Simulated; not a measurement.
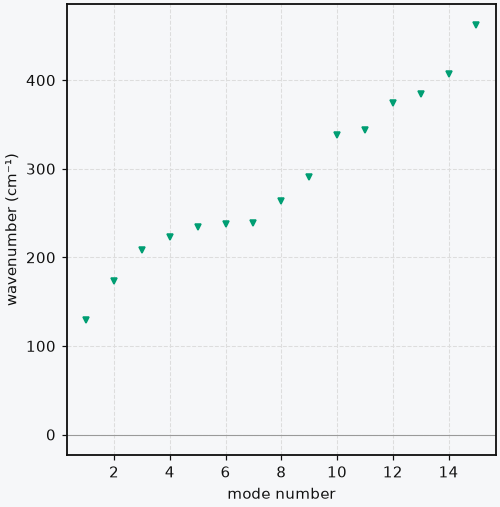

The figure shows the zone-centre optical phonon frequencies (the three acoustic modes are left out).

How it was computed, with an electronic-structure code: harmonic phonon frequencies at the zone centre with atoms at rest in the given cell, without the long-range term of polar modes, the three translations left out, imaginary frequencies are negative; plane waves with PAW datasets, Γ-centred k mesh. Level: LDA, no spin polarisation.

**For which of these solids was it computed?**
A. NbRu, P4/mmm (No. 123), 15.2 Å³/atom
B. Al₃Cu₂, P-3m1 (No. 164), 14.1 Å³/atom
C. Al₂Ru, Fddd (No. 70), 13.7 Å³/atom

C, Al₂Ru: modes from 129.1 to 462.7 cm⁻¹. The others give: Al₃Cu₂, modes from 126.5 to 361.9 cm⁻¹; NbRu, modes from 146.1 to 159.2 cm⁻¹.

For Al₂Ru, limits of the calculation: a crossing between the sampled k points may be missed.

For Al₃Cu₂, limits of the calculation: metal sensitive to the k mesh.

For NbRu, limits of the calculation: metal sensitive to the k mesh.

Timing: 3 timed runs behind this (LDA phonon) needed 1.7 to 5 min of wall time each, on 1 to 2 threads of various AMD EPYC and Arm Neoverse processors. The hosts were shared, and the program was a development build.
